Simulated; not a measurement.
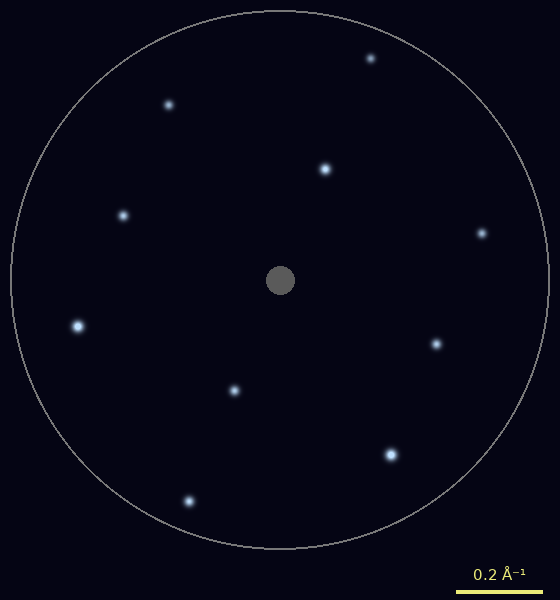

Simulated LEED pattern at 90 eV and normal incidence, from the upper face of a slab model. Spot positions follow from the surface net; brightness is a rough single-scattering estimate from the outer layers, good only for telling present from absent.

What surface net do the spots show?

The spots form a rectangular reciprocal net with shortest vectors 0.281 and 0.398 Å⁻¹ at 90.0°. The primitive real-space mesh has edges 2.51 and 3.55 Å at 90.0° (or its supplement) and area 8.9 Å².

The slab has composition HC13 (14 atoms a cell, 8.4 Å thick). Structure: coordinates from a relaxation in a fixed cell under constraints with DFT PBEsol, scalar-relativistic, plane waves, PAW.

```xyz
14
Lattice="2.5129 0.0000 0.0000 0.0000 3.5538 0.0000 0.0000 0.0000 26.3823" Properties=species:S:1:pos:R:3 pbc="T T T"
C     1.2565    0.0000    8.5000
C     0.0000    0.8885    8.5000
C     0.0000    1.7769    9.7565
C     1.2565    2.6654    9.7565
C     1.2565    0.0000   11.0129
C     0.0000    0.8885   11.0129
C     0.0000    1.7800   12.2716
C     1.2565    2.6629   12.2638
C     1.2565    0.0209   13.5164
C     0.0000    0.8623   13.5287
C     0.0000    1.7373   14.7302
C     1.2565    2.6384   14.6483
C     1.2565    1.8802   15.8866
H     1.2565    2.2451   16.9281
```

Run time: the PBEsol relaxation behind this (14 atoms in its input) took 12 min on one thread (processor not recorded). The command was `dft run input.yaml --threads 1 --pin off --max-ram 3072MiB --backend cpu --events-out ev --progress --plain --runs-dir out`. The program was a development build.
